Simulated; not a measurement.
**TiAl: density, localisation and related maps**

```
Ti Al
1.0
     2.81191    0.00000    0.00000
     0.00000    0.00000   -4.59089
    -1.40595    2.43519    0.00000
Ti Al
1 1
Direct
  0.00678 0.00000 0.98148
  0.32131 0.50000 0.69952
```

Space group Pm; a cell that goes back to a database of computed crystals (as listed there, or changed since), not necessarily the ambient phase; not relaxed (largest force 0.4 eV/Å); computed without spin polarisation.

The calculation used DFT LDA, scalar-relativistic, plane waves, PAW.

Core electrons are frozen (PAW), and the valence fields are smoothed inside the atomic spheres.

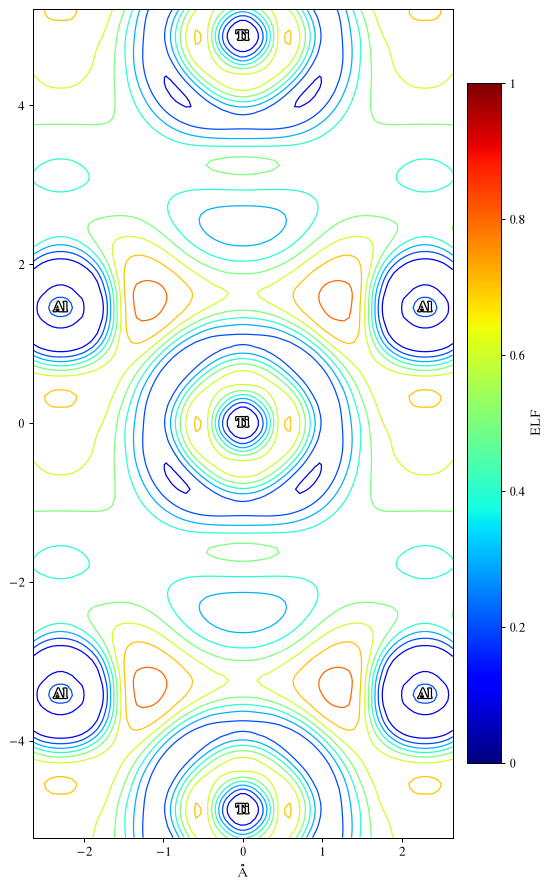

Figure 1. Electron localisation function on the (101) plane of the conventional cell.

> What does the map show?

The plane passes through Ti and Al nuclei. Ti–Al (2.72 Å): the ELF is about 0.35 at the midpoint. The features right at Ti lie inside the PAW spheres, where the map follows smoothed inner orbitals and isn't to be read closely.

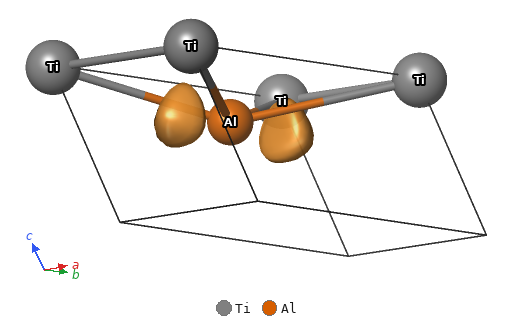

Figure 2. Isosurface of the electron localisation function at 0.75 (orange), seen at an oblique angle. Only the valence region is drawn (cores and ρ < 0.01 e/Å³ removed). Sticks mark near contacts.

> What do the ELF domains correspond to?

At this value the surface marks out two pockets between the atoms, centred on no nucleus (multi-centre or interstitial), counted in one cell of 2 atoms. Any copies at cell faces, edges or corners count once. Along the contacts the grid gives the following. Ti–Ti (2.81 Å): the ELF is about 0.25 at the midpoint (no localised pair shows between them).

> Does the calculation make it a metal, or give it a gap?

It is metallic or semimetallic at this level of theory: no gap opens.

The LDA single point behind this (2 atoms in its input) took 25 s (wall time) on one thread of Intel Xeon 6975P-C (Granite Rapids), with a peak memory of 0.89 GiB. Launch command: `dft run input.yaml --threads 1 --pin off --max-ram 2048MiB --backend cpu --events-out ev --progress --plain --runs-dir out`. The host was shared, so the time is rough. The program was a development build.
